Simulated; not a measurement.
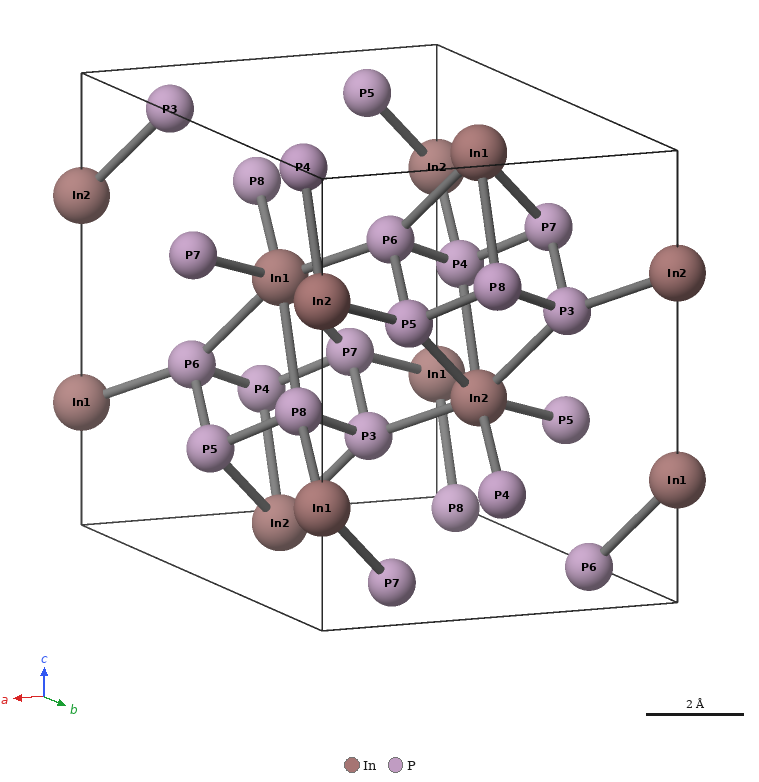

The input geometry (ball-and-stick view of the cell 3 times as large as that of the calculation, set on its symmetry axes, seen at an oblique angle; atoms are numbered from 1 in the order of the input). Near neighbours in the crystal (not all of them lie inside the picture): In has 6 P at 2.68 to 2.94 Å; P has 2 In at 2.68 to 2.94 Å and 2 P at 2.22 Å.

## Band-structure calculation, with input and output: InP$_{3}$

System: InP$_{3}$ (8 atoms in the cell).
Method: DFT r2SCAN, scalar-relativistic, plane waves, PAW, no spin polarisation.

The structure comes from a database or a generator, so it may or may not be a known phase. Figures and captions count atoms from 1; the log counts them from 0 in places.

## What the program printed
```
scf.n_extra_bands = 20 over 28 filled bands (N_el = 56.0): the run solves 48 bands
Engine: dft, x86_64-unknown-linux-gnu
Pseudopotentials: kind: paw
Pseudopotential: In, paw, valence charge 13, recommended cutoff 500 eV (meta_gga), In.paw
Pseudopotential: P, paw, valence charge 5, recommended cutoff 500 eV (meta_gga), P.paw
Functional definition: r2SCAN
  parameter k0 = 0.174
  parameter k1 = 0.065
  parameter a1 = 4.9479
  exchange = r2scan_x(k0 = k0, k1 = k1, a1 = a1)
  correlation = r2scan_c
Crystal: 8 atoms, lattice volume = 166.360 Å³
Basis set: ecut = 500 eV, 4195 PW (Γ), exchange–correlation on 180×180×180 points (64 copies of the dense FFT grid, shifted against one another)
Bands: 48, of which v1, the nominal top of the filled ones, is band 28 counted from 1 (27 counted from 0)
Symmetry: 12 space group operations
Space group: R-3m (ITA 166), of the structure as read, at distance tolerance 5.5e-5 Å
k-points: 32 of 216
Non-local potential: In, projectors of the file, l = 0: 2, l = 1: 2, l = 2: 2, l = 3: 2
Non-local potential: P, projectors of the file, l = 0: 2, l = 1: 2, l = 2: 2
PAW form: soft (Blöchl's): semilocal exchange-correlation on the pseudo side does not see the compensation charge
PAW frozen core: In, regenerated for the run's functional (the file was generated under x = pbe(κ = 0.804, μ = 0.2195149727645171), c = pbe(β = 0.06672455060314922))
PAW frozen core: P, regenerated for the run's functional (the file was generated under x = pbe(κ = 0.804, μ = 0.2195149727645171), c = pbe(β = 0.06672455060314922))
PAW one-centre angular grid: In, 590 points (default); XC on 289 of its mesh's 2783 points in the sphere
PAW one-centre angular grid: P, 302 points (default); XC on 160 Gauss nodes
Initial density: superposition of atomic densities (neutral atoms: chi_scale 0, normalization atom), corrected by the library's trained network
Initial wavefunctions: pseudopotential atomic-orbital guess
Functional: x = r2scan, c = r2scan; τ floored in thin density (d = 2e-4 eV/Å³)
SCF iter   1: F=—  HF=-15779.700636 eV  |F-HF|=—  |Δ(HF+E_count)|=         —  Δρ=6.62e-3  dr2=5.07e-2  dr2_τ=4.64e-2  ethr=1.77e-3  ⟨swp⟩=9.3  Hψ=9210  notcnv=0  defer=168
preconditioner: auto → Kerker (q_TF=auto, 2.276 Å⁻¹)  [metal: Δε(μ)=0.100 eV  Ē_g=14.797 eV  σ=0.100 eV  W_gap=0.45  n_scr=26 (ndim 8)  ℏωp=21.5 eV  f_vac=0.000  D(μ)=1.14/eV (n_scr^D=0)]
SCF iter   2: F=—  HF=-15779.764597 eV  |F-HF|=—  |Δ(HF+E_count)|=   6.40e-2  Δρ=3.43e-3  dr2=1.27e-2  dr2_τ=3.34e-4  ethr=9.05e-5  ⟨swp⟩=2.2  Hψ=2940  notcnv=0  defer=401
SCF iter   3: F=—  HF=-15779.765571 eV  |F-HF|=—  |Δ(HF+E_count)|=   9.74e-4  Δρ=9.34e-4  dr2=1.12e-3  dr2_τ=4.76e-5  ethr=2.26e-5  ⟨swp⟩=2.2  Hψ=2035  notcnv=0  defer=401
SCF iter   4: F=—  HF=-15779.765950 eV  |F-HF|=—  |Δ(HF+E_count)|=   3.79e-4  Δρ=1.68e-4  dr2=6.47e-5  dr2_τ=1.66e-6  ethr=2.00e-6  ⟨swp⟩=2.4  Hψ=2067  notcnv=0  defer=401
SCF iter   5: F=—  HF=-15779.765943 eV  |F-HF|=—  |Δ(HF+E_count)|=   7.05e-6  Δρ=3.51e-5  dr2=5.16e-6  dr2_τ=5.93e-8  ethr=1.16e-7  ⟨swp⟩=2.0  Hψ=1891  notcnv=0  defer=401
SCF iter   6: F=—  HF=-15779.765943 eV  |F-HF|=—  |Δ(HF+E_count)|=   1.15e-7  Δρ=1.15e-5  dr2=4.45e-7  dr2_τ=2.07e-8  ethr=9.21e-9  ⟨swp⟩=2.7  Hψ=2248  notcnv=0  defer=401
SCF iter   7: F=-15779.765943 eV  HF=-15779.765943 eV  |F-HF|=1.35e-8  |Δ(HF+E_count)|=   1.98e-8  Δρ=3.83e-6  dr2=6.87e-8  dr2_τ=1.41e-9  ethr=1.79e-10  ⟨swp⟩=19.2  Hψ=13353  notcnv=0
SCF 1 converged in 7 iterations: F = -15779.765943 eV  dr2 = 6.87e-8
  greatest PAW one-centre occupation: 0.983 electrons in one spin orbital (limit 2), on the In atom at site 1 (counted from 0), in its partial waves of l = 2
NSCF: frozen V_eff on 101 k-points
NSCF: frozen V_eff on 65 k-points
SCF converged after 7 iterations
Free energy (F): -15779.765943 eV
Harris-Foulkes:  -15779.765943 eV  (|F-HF|=1.35e-8)
Internal energy: -15779.759435 eV  (E = F + TS)
E sigma→0 (E₀):  -15779.762689 eV
Entropy (-TS):   -0.006508 eV (-0.813 meV/atom)
Fermi energy:    7.672945 eV
--- Per-component energies (eV) ---
  E_band       = -70.262506
  E_kinetic    = 902.749745
  E_local      = -2939.245737  (includes V_loc(G=0)·N_el)
  E_nonlocal   = 935.992700
  E_hartree    = 1136.710678
  E_xc         = -749.978701
  E_vxc        = -600.597163  (∫ρ·V_xc dr)
  E_paw        = -11824.874607  (= ΣΔE_a)
  E_vpaw       = -674.677847  (= ΣTr[D̂ρ^β])
  E_aug_tail   = 0.000019  (compensation charges beyond the density's cutoff)
  E_vtau       = 32.092937  (kinetic-family band-sum trace: ∫τ·v_τ [+ j·A + Jᵃ·Aᵃ] dr)
  E_ewald      = -3242.499572
  E_core_change = 1.386039  (= ΣΔE_core)
  E_smearing   = -0.006508  (= −TS)
  E_closure    = -0.000000  (closes the sum)
  Σ components = -15779.765943   (vs F -15779.765943, Δ=0.00e0)
--- Forces (eV/Å), atoms counted from 1 ---
  atom   1  In     0.00000000    -0.00000000     0.01924977
  atom   2  In     0.00000000     0.00000000    -0.01924977
  atom   3  P      0.05199832    -0.03002124     0.19813237
  atom   4  P      0.00000000     0.06004248     0.19813237
  atom   5  P     -0.05199832    -0.03002124     0.19813237
  atom   6  P     -0.05199832     0.03002124    -0.19813237
  atom   7  P      0.05199832     0.03002124    -0.19813237
  atom   8  P     -0.00000000    -0.06004248    -0.19813237
  max |Σ_I F_I| component: 8.33e-17 eV/Å
--- Stress (GPa, compression-positive) ---
       -1.471418       0.000000      -0.000000
        0.000000      -1.471418       0.000000
       -0.000000       0.000000      -1.502702
  P = ⅓ Tr σ = -1.4818 GPa (-14.818 kbar)
--- Band table (eV; the first three rows and the last of 32) ---
  k-point 0: bands = ["-7.3291", "-7.3291", "-7.2126", "-7.2126", "-7.1360", "-7.1249", "-7.1067", "-7.1067", "-7.0873", "-7.0873", "-6.9257", "-4.2360", "-4.2360", "-0.9132", "-0.9132", "-0.2436", "1.0866", "2.6858", "2.6858", "3.2541", "4.3481", "4.3481", "4.4299", "5.5229", "5.5229", "5.7508", "6.9791", "6.9791", "7.4498", "7.5398", "10.2567", "10.3972", "10.3972", "11.5631", "12.5319", "12.5319", "14.0978", "15.2984", "15.2984", "15.3563", "15.3563", "15.7134", "15.7134", "15.8967", "17.2259", "17.9017", "17.9017", "17.9341"]
  k-point 1: bands = ["-7.3355", "-7.3213", "-7.2173", "-7.2082", "-7.1382", "-7.1338", "-7.1063", "-7.1058", "-7.0914", "-7.0895", "-6.8088", "-4.4236", "-4.2081", "-1.1316", "-1.0048", "-0.0683", "1.3721", "2.5018", "2.7857", "3.3286", "4.1283", "4.3464", "4.7723", "4.9888", "5.4298", "5.9411", "6.5829", "6.8151", "7.5335", "8.7189", "10.4359", "10.7222", "10.8310", "11.7796", "12.0045", "12.7540", "13.4707", "14.5866", "14.6490", "15.2354", "15.4477", "15.4705", "15.7670", "16.3736", "16.8871", "17.2613", "18.1251", "18.1896"]
  k-point 2: bands = ["-7.3404", "-7.3028", "-7.2295", "-7.2035", "-7.1435", "-7.1366", "-7.1044", "-7.1034", "-7.0948", "-7.0947", "-6.5486", "-4.8426", "-4.1480", "-1.3130", "-1.1951", "0.0068", "1.9540", "2.4746", "3.0841", "3.1563", "3.6664", "4.1112", "4.9915", "5.1320", "5.1325", "5.9448", "6.4671", "6.5051", "8.5479", "9.7226", "10.6670", "11.1837", "11.3671", "11.4107", "12.3827", "12.5981", "13.3786", "14.2320", "14.3317", "14.6006", "15.1970", "15.6597", "15.6635", "15.8607", "15.9311", "16.3870", "16.9356", "17.6078"]
  k-point 31: bands = ["-7.2637", "-7.2034", "-7.2034", "-7.1864", "-7.1864", "-7.1286", "-7.1224", "-7.1224", "-7.1004", "-7.1004", "-5.9502", "-4.6103", "-4.6103", "-2.0662", "-2.0662", "-0.7409", "0.5176", "0.7157", "4.0873", "4.6636", "4.6636", "5.8435", "5.8435", "6.5516", "7.6915", "7.6915", "7.8625", "7.8625", "9.6169", "9.7042", "9.7042", "9.9675", "9.9675", "10.0703", "10.4154", "10.9107", "11.6009", "11.6009", "12.0340", "12.0340", "12.9934", "13.8781", "17.2623", "17.2623", "18.2121", "18.3490", "18.3490", "18.3761"]
--- Löwdin populations: 8 sites ---
  site symbol       q [e]
     0     In     12.8077
     1     In     12.8077
     2      P      4.9975
     3      P      4.9975
     4      P      4.9975
     5      P      4.9975
     6      P      4.9975
     7      P      4.9975
  spilling = 0.007133 (of n_electrons = 56.000000)
--- Bader charges: 8 sites ---
  site symbol  charge [e]  shift [e]
     0     In      0.9734     0.0012
     1     In      0.9734     0.0012
     2      P     -0.3245     0.0004
     3      P     -0.3244     0.0004
     4      P     -0.3245     0.0004
     5      P     -0.3245     0.0004
     6      P     -0.3245     0.0004
     7      P     -0.3245     0.0004
  estimated error of the sums over rays = 3.4e-4 e
```

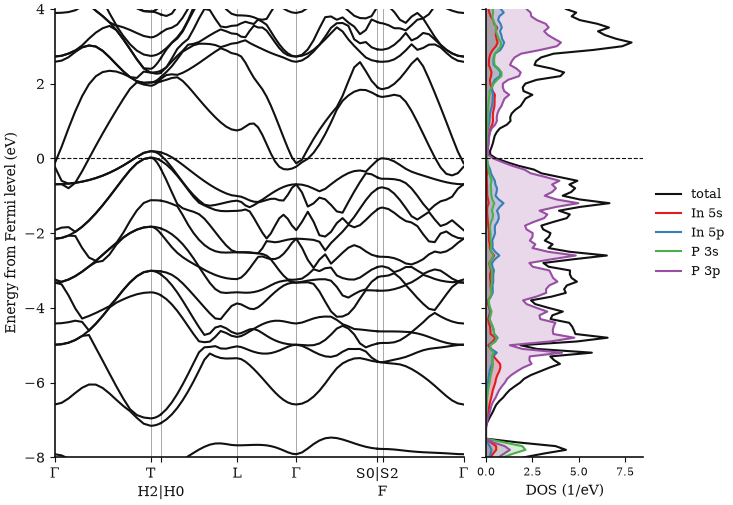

Band structure along Γ–T–H2|H0–L–Γ–S0|S2–F–Γ and density of states (projected on Löwdin-orthogonalised atomic shells), with energies from the Fermi level. Bands cross the Fermi level: a metal at this level of theory.

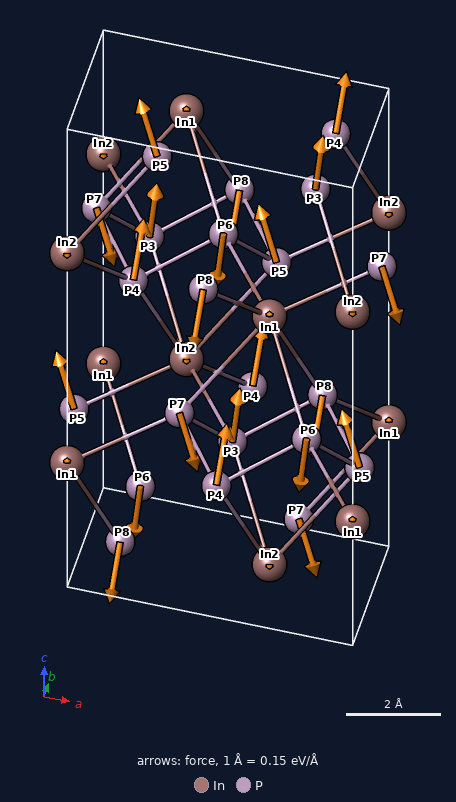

Forces on the atoms as orange arrows (ball-and-stick view of the cell 3 times as large as that of the calculation, set on its symmetry axes, seen at an oblique angle; atoms are numbered from 1 in the order of the input). The largest act on all 6 P atoms (0.21 eV/Å). The geometry is not a stationary point of this energy.

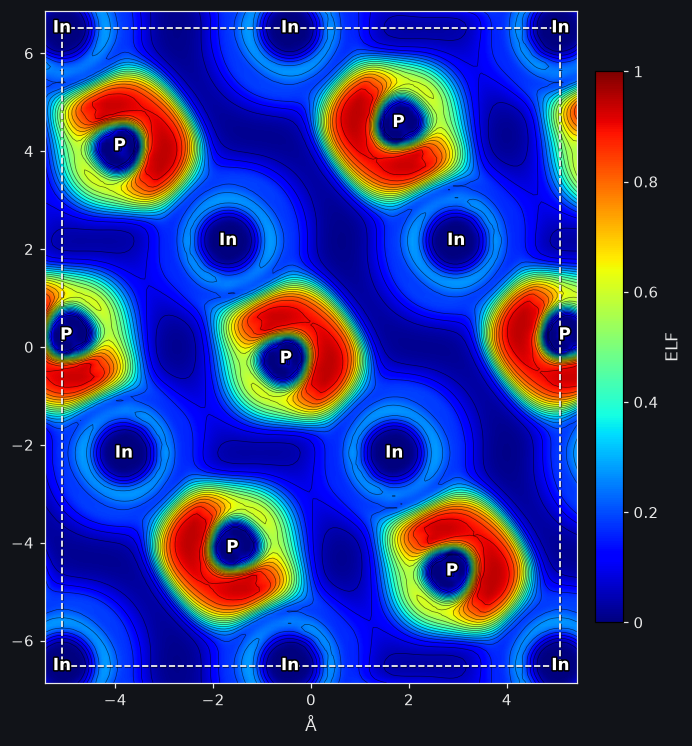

ELF on the (110) plane of the conventional cell. Atoms in the plane: In and P. In–P (2.68 Å): the ELF is about 0.60 at the midpoint. In–P (2.94 Å): the ELF peaks at about 0.90 in the valence shell of P, 0.9 Å from its nucleus, and drops to about 0.20 between the two atoms. The plotted fields are those of the smooth pseudo-waves, so they aren't physical inside the PAW spheres.

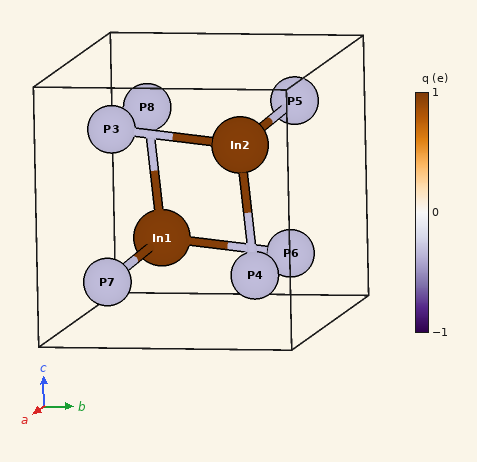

Bader charges, as the colour of each atom (ball-and-stick view of the cell of the calculation, seen slightly off an axis; atoms are numbered from 1 in the order of the input). By element: In +0.97 and P −0.32 e.

This output came from the following input.

## Input
```yaml
crystal:
  lattice:
    - [3.7613145852, 2.1715959866, 3.3945266936]
    - [-3.7613145852, 2.1715959866, 3.3945266936]
    - [0.0, -4.3431919783, 3.3945266903]
  atoms:
    - { symbol: In, position: [0.2711825821, 0.2711825821, 0.2711825821] }
    - { symbol: In, position: [0.7288174179, 0.7288174179, 0.7288174179] }
    - { symbol: P, position: [0.7980303292, 0.2430450828, 0.7980303292] }
    - { symbol: P, position: [0.7980303292, 0.7980303292, 0.2430450828] }
    - { symbol: P, position: [0.2430450828, 0.7980303292, 0.7980303292] }
    - { symbol: P, position: [0.2019696708, 0.7569549172, 0.2019696708] }
    - { symbol: P, position: [0.7569549172, 0.2019696708, 0.2019696708] }
    - { symbol: P, position: [0.2019696708, 0.2019696708, 0.7569549172] }
basis:
  ecutwfc: 500
kpoints:
  mp_grid: { grid: [6, 6, 6] }
  band_path:
    path:
      - [[0.0, 0.0, 0.0], [0.5, 0.5, 0.5], [0.56049314, 0.43950686, 0.5]]
      - [[0.5, -0.43950686, 0.43950686], [0.5, 0.0, 0.0], [0.0, 0.0, 0.0], [0.46975343, -0.46975343, 0.0]]
      - [[0.53024657, 0.0, 0.46975343], [0.5, 0.0, 0.5], [0.0, 0.0, 0.0]]
    npoints: 14
hamiltonian:
  xc: r2scan
scf:
  occupations: { method: gaussian, width: 0.1 }
  n_extra_bands: 20
output:
  forces: true
  stress: true
  eigenvalues: true
  populations: true
  dos: { projected: true, de: 0.02, nscf_kmesh: { grid: [8, 8, 8] } }
  bader: true
  write_density: true
  write_potential: true
  elf: true
  volumetric_format: npy
```

Command:
```bash
dft run input.yaml --threads 1 --pin off --max-ram 2560MiB --backend cpu --events-out ev --progress --plain --runs-dir out
```

## Key numbers

```json
{"quantity": "outcome", "value": "converged"}
{"quantity": "space group (tolerance 0.01 Å)", "value": "R-3m (166)"}
{"quantity": "electrons treated", "value": "56"}
{"quantity": "free energy", "value": "−15779.7659 eV"}
{"quantity": "Fermi energy", "value": "7.673 eV"}
{"quantity": "gap on the k-point mesh", "value": "none (metallic)"}
{"quantity": "pressure", "value": "−1.48 GPa"}
{"quantity": "largest force (length of the vector)", "value": "0.207 eV/Å"}
{"quantity": "hardware", "value": "1 thread of Intel Xeon (Sapphire Rapids), 64 GiB of memory available, shared host"}
{"quantity": "wall time", "value": "2.4 min"}
{"quantity": "peak memory", "value": "1.1 GiB"}
```
